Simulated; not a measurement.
## Single-point calculation of B₆N₆Cl (part 3 of 3)

Continued. System: B₆N₆Cl (slab, 13 atoms in the cell). Method: DFT PBEsol, scalar-relativistic, plane waves, PAW, PAW set soft_1, spin-polarised; cutoff 420 eV, 6×7×1 k-mesh, Gaussian smearing of 0.05 eV, collinear spins. The structure derives from a Materials Project entry.

Geometry of the input (Å; fractional positions):
```
5.0086  0.0000  0.0000
0.0000  4.1595  0.0000
0.0000  0.0000  21.1332
B  0.2500  0.7285  0.1893
B  0.7500  0.7285  0.1893
N  0.0000  0.6381  0.2184
N  0.5000  0.6381  0.2184
B  0.0000  0.4570  0.2768
B  0.5000  0.4570  0.2768
N  0.2500  0.3638  0.3028
N  0.7500  0.3638  0.3028
B  0.2500  0.1532  0.3629
B  0.7500  0.1532  0.3629
N  0.0000  0.0646  0.3849
N  0.5000  0.0646  0.3849
Cl 0.0000  0.0646  0.4743
```

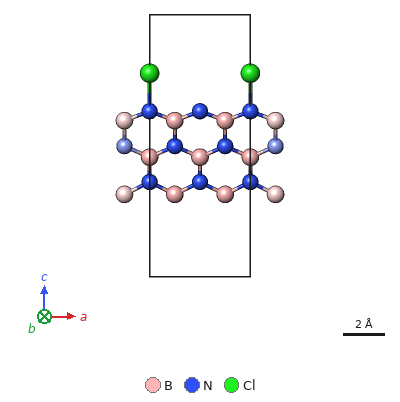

Figure 1. The structure as given in the input (ball-and-stick view of the cell of the calculation, with the vacuum cut short, along the b axis; neighbours outside the cell are drawn fainter). An atom can appear more than once, as a periodic image.

**Output, continued**
```
Per-site moments (μB) at R_I (Å): [(0.16275889078534828, 0.5962189859365256), (0.1627588907853484, 0.5962189859365256), (0.04142361812464288, 0.5961615074281482), (0.040568475889915884, 0.5961615074281482), (0.018706077670334883, 0.5862247458816909), (0.014190707243821475, 0.5862247458816909), (0.025656913298522228, 0.5862247458816909), (0.02565691329852223, 0.5862247458816909), (0.0009917062272182223, 0.5715056450196941), (0.0009917062272181627, 0.5715056450196941), (0.016586550722918123, 0.5715056450196941), (0.27556398720907155, 0.5715056450196941), (0.023749920116909597, 0.7796249992932246)]
Free energy (F): -4252.294855 eV
Harris-Foulkes:  -4252.294855 eV  (|F-HF|=7.83e-9)
Internal energy: -4252.285298 eV  (E = F + TS)
E sigma→0 (E₀):  -4252.290076 eV
Entropy (-TS):   -0.009558 eV (-0.735 meV/atom)
Fermi energy:    -2.495222 eV
Dipole field:    D = -0.047756 V/Å  (p = -0.116195 e·Å, saw-weighted, corrected)
Work function:   Φ+ = 6.2474 eV   Φ− = 5.2381 eV
Levels:          The Fermi level and band energies are counted from a zero that moves with the ramp; work functions are not
--- Per-component energies (eV) ---
  E_band       = -556.872514
  E_kinetic    = 1220.265748
  E_local      = -24409.008818  (includes V_loc(G=0)·N_el)
  E_nonlocal   = 294.872685
  E_hartree    = 11632.004688
  E_xc         = -643.994234
  E_vxc        = -781.210111  (∫ρ·V_xc dr)
  E_paw        = -1834.867076  (= ΣΔE_a)
  E_vpaw       = -144.909045  (= ΣTr[D̂ρ^β])
  E_aug_tail   = 0.005430  (compensation charges beyond the density's cutoff)
  E_efield     = 0.002774  (sawtooth field / dipole correction)
  E_vefield    = -0.896248  (∫n·V_field dr)
  E_ewald      = 9488.098214
  E_core_change = 0.335291  (= ΣΔE_core)
  E_smearing   = -0.009558  (= −TS)
  E_closure    = -0.000000  (closes the sum)
  Σ components = -4252.294855   (vs F -4252.294855, Δ=0.00e0)
--- Forces (eV/Å), atoms counted from 1 ---
  atom   1  B      0.03442767    -0.65594850     1.16114653
  atom   2  B     -0.03442767    -0.65594850     1.16114653
  atom   3  N      0.00000000     1.44743771    -2.14671729
  atom   4  N      0.00000000     1.43292214    -2.13943944
  atom   5  B      0.00000000    -0.50621890     0.34240591
  atom   6  B      0.00000000    -0.58024673     0.46864981
  atom   7  N     -0.14022077    -1.05518456     1.26071485
  atom   8  N      0.14022077    -1.05518456     1.26071485
  atom   9  B      1.68562875     1.26842705    -1.61590111
  atom  10  B     -1.68562875     1.26842705    -1.61590111
  atom  11  N      0.00000000    -0.36607292     3.75441428
  atom  12  N      0.00000000    -0.00639280     0.14597473
  atom  13  Cl     0.00000000    -0.53605544    -2.03721113
  max |Σ_I F_I| component: 3.90e-5 eV/Å
--- Band table (eV; the first three rows and the last of 32) ---
  k-point 0 ↑: bands = ["-21.1874", "-20.2173", "-18.9444", "-18.7873", "-18.0409", "-17.3349", "-16.1845", "-12.5704", "-11.7125", "-11.5368", "-11.3335", "-9.4943", "-8.7148", "-8.0495", "-8.0374", "-7.8537", "-7.4059", "-7.1224", "-6.6606", "-5.9145", "-5.8533", "-4.9594", "-4.3509", "-4.2860", "-3.9785", "-3.8781", "-3.0519", "-2.7609", "-2.4968", "-0.3847", "-0.0498", "1.0979", "1.4409", "1.7806", "2.4362", "2.6349", "3.3060", "3.6622", "4.0296", "4.7668", "4.8644"]
  k-point 1 ↑: bands = ["-21.1659", "-20.2125", "-18.9492", "-18.7819", "-18.0325", "-17.3376", "-16.1819", "-12.5698", "-11.7186", "-11.5544", "-11.3335", "-9.5011", "-8.7220", "-8.3317", "-8.0553", "-7.8501", "-7.3778", "-7.1221", "-6.6518", "-5.9178", "-5.7426", "-5.0343", "-4.3586", "-4.2965", "-4.0501", "-3.8905", "-3.0547", "-2.7488", "-2.4811", "-0.3707", "-0.1425", "1.1974", "1.5154", "1.8321", "2.5470", "2.8326", "3.5360", "3.8645", "4.3023", "4.7919", "4.9906"]
  k-point 2 ↑: bands = ["-21.1157", "-20.2024", "-18.9615", "-18.7694", "-18.0136", "-17.3438", "-16.1757", "-12.5697", "-11.7333", "-11.5928", "-11.3323", "-9.5167", "-8.8986", "-8.5993", "-8.0686", "-7.8417", "-7.4504", "-7.1216", "-6.6883", "-5.9256", "-5.5842", "-5.1910", "-4.4222", "-4.2944", "-4.1508", "-3.8830", "-3.1141", "-2.6832", "-2.4442", "-0.3559", "-0.3297", "1.3247", "1.6479", "1.9380", "3.0282", "3.5122", "4.0534", "4.3374", "4.8726", "5.1134", "5.3411"]
  k-point 15 ↓: bands = ["-20.2351", "-20.0844", "-19.7981", "-18.6910", "-18.3187", "-16.7946", "-16.0736", "-10.8716", "-10.7534", "-10.4258", "-10.3599", "-9.8187", "-9.2272", "-8.5812", "-8.4895", "-7.9992", "-7.7315", "-7.7306", "-7.3519", "-6.8316", "-5.9809", "-5.7587", "-4.8683", "-4.3679", "-3.4038", "-3.3966", "-2.3403", "-0.3453", "-0.3137", "-0.2757", "1.5995", "1.6172", "3.6290", "3.7745", "5.0193", "5.1763", "5.4929", "5.5398", "5.6785", "6.2551", "6.3633"]
--- Löwdin populations: 13 sites ---
  site symbol       q [e]    m [muB]
     0      B      2.6765     0.7750
     1      B      2.6765     0.7750
     2      N      5.3038     0.0114
     3      N      5.3024     0.0108
     4      B      2.6523     0.0538
     5      B      2.6437     0.0490
     6      N      5.3026     0.0398
     7      N      5.3026     0.0398
     8      B      2.6523    -0.0200
     9      B      2.6523    -0.0200
    10      N      5.2041     0.0321
    11      N      5.2443     0.5942
    12     Cl      6.9101     0.0392
  spilling = 0.008665 (of n_electrons = 55.000000)
```

**Summary**

| quantity | value |
| --- | --- |
| outcome | converged |
| electrons treated | 55 |
| free energy | −4252.2949 eV |
| work function, top face | 6.25 eV |
| work function, bottom face | 5.24 eV |
| Fermi energy | −2.495 eV |
| gap on the k-point mesh | none (metallic) |
| net moment of the cell | 2.40 μB |
| integrated absolute moment | 2.49 μB |
| work function (upper face) | 6.25 eV |
| largest force (length of the vector) | 3.772 eV/Å |
| hardware | 1 thread of Arm Neoverse V1, 24 GiB of memory available, shared host |
| wall time | 2.3 min |
| peak memory | 0.79 GiB |

**Remarks**

The program warns: the PAW datasets were made with another functional.
